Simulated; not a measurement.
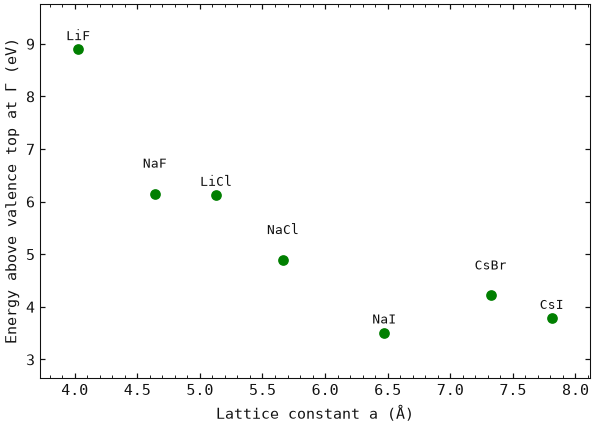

Lowest conduction level at Γ, counted from the valence-band top at Γ, for seven rocksalt crystals against the lattice constant, each in its database cell. All by LAPW with PBEsol, without spin-orbit coupling, no moments; potentials: all-electron LAPW.

### Does the value at Γ follow the lattice constant?

Loosely: it tends to fall by about 1.2 eV per Å (correlation −0.88). More than one element changes from compound to compound, so size isn't the only cause. The lowest value is 3.51 eV (NaI) and the highest 8.90 eV (LiF).

| compound | a (Å) | k mesh | Γ (eV) |
| --- | --- | --- | --- |
| LiF | 4.028 | 10×10×10 | 8.90 |
| NaF | 4.640 | 10×10×10 | 6.15 |
| LiCl | 5.130 | 9×9×9 | 6.12 |
| NaCl | 5.663 | 8×8×8 | 4.89 |
| NaI | 6.473 | 7×7×7 | 3.51 |
| CsBr | 7.322 | 6×6×6 | 4.22 |
| CsI | 7.810 | 6×6×6 | 3.79 |

LDA, GGA and most meta-GGA functionals understate gaps. Spin-orbit coupling is left out, which matters for Cs, I and Br. The usual form of CsBr is CsCl-type. The usual form of CsI is CsCl-type.

Cost: 7 timed runs behind this (inputs of 2 atoms) took 3.5 to 5.2 s of wall time each (median 4.6 s), on one thread of Arm Neoverse V1 or Arm Neoverse V2 (where recorded). Some hosts were shared, and the program was a development build.
